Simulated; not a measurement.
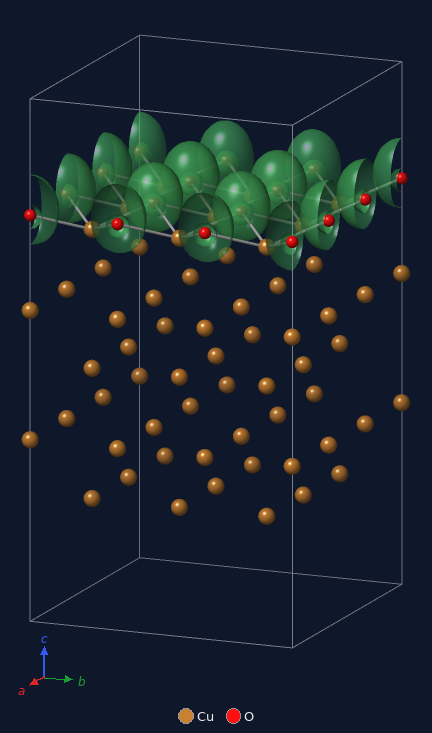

Figure 1: Cu5O (slab). Isosurface of the electron localisation function at 0.65 (green), seen slightly off an axis. Core shells and regions of very low density are left out. Sticks mark near contacts.

Computed without spin polarisation.

Computed with an electronic-structure code, DFT PBEsol, scalar-relativistic, plane waves, PAW.

> Describe the localisation domains.

The surface consists of one region wrapped around O (its valence shell), counted in one cell of 6 atoms. Counts are for one cell; the picture repeats the cell along the surface.

Values along some short contacts:
Cu–O (1.87 Å): the ELF peaks at about 0.80 in the valence shell of O, 0.6 Å from its nucleus, and is about 0.20 at the midpoint (no localised pair shows between them).

> Metal or insulator at this level of theory?

It is metallic or semimetallic at this level of theory: no gap opens.

Timing: the PBEsol relaxation behind this (6 atoms in its input) took 1.8 min on one thread of Intel Xeon 6975P-C (Granite Rapids), with a peak memory of 0.51 GiB. The host was shared, so the time is rough. The program was a development build.
